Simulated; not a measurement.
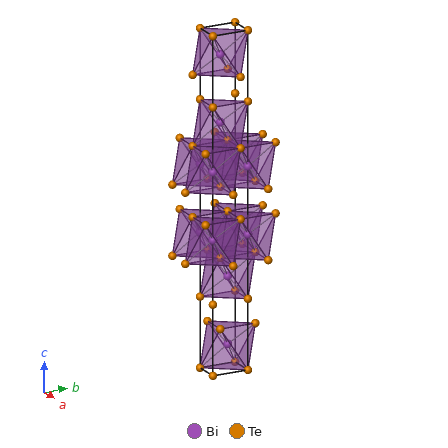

System: Bi₂Te₃, space group R-3m (No. 166). The picture shows the conventional cell.

The given structure:
```
CELL_PARAMETERS angstrom
2.19300 1.26613 10.16567
-2.19300 1.26613 10.16567
0.00000 -2.53226 10.16567
ATOMIC_POSITIONS crystal
Bi 0.60000 0.60000 0.60000
Bi 0.40000 0.40000 0.40000
Te 0.79050 0.79050 0.79050
Te 0.20950 0.20950 0.20950
Te 0.00000 0.00000 0.00000
```

How it was computed, with an electronic-structure code: plane-wave DFT, no spin polarisation; energies at scaled volumes of the given cell, shape and fractions fixed, counted from the fit's minimum, third-order Birch-Murnaghan fit. Level: PBE.

- k mesh: 7×7×7
- occupations: Fermi–Dirac
- smearing width: 0.05 eV
- potentials: PseudoDojo stringent
- wave cutoff: 1450 eV
- density cutoff: 5800 eV

Predict the energy and pressure against volume. The volume takes the values 31.84, 32.52, 33.19, 33.87, 34.55, 35.23, 35.90 Å³/atom.

A third-order Birch–Murnaghan fit gives V0 = 35.16 Å³/atom, B0 = 46.8 GPa and B′ = 4.5. The energy is 55.15 meV/atom at volume 31.84 Å³/atom and 2.18 meV/atom at 35.90 Å³/atom; the lowest computed point is at volume 35.23 Å³/atom (0.02 meV/atom). The pressure falls from 5.83 GPa at volume 31.84 Å³/atom to −0.93 GPa at 35.90 Å³/atom, and changes sign near 35.17 Å³/atom.

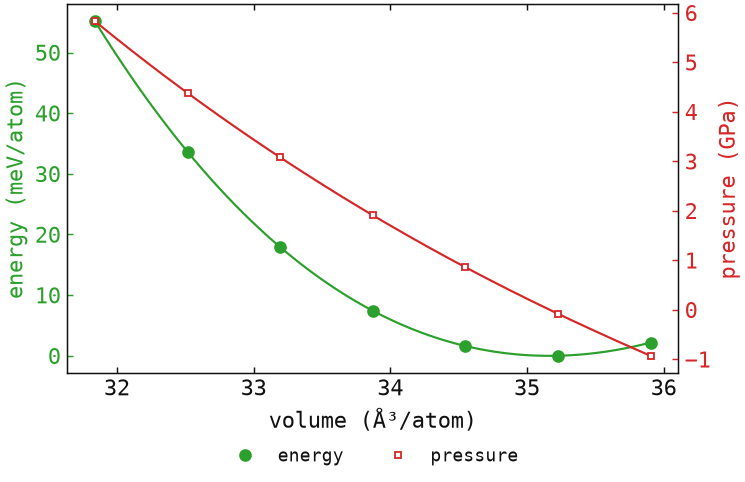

Keep in mind: spin-orbit coupling left out, heavy elements; the atomic fractions, and in a volume scan the shape, are frozen while scaling, which makes layered, chain and framework solids too stiff.

Run time: the PBE equation of state behind this (5 atoms in its input) took 9 min (wall time) on 2 threads of Arm Neoverse V2. The host was shared, so the time is rough. The program was a development build.
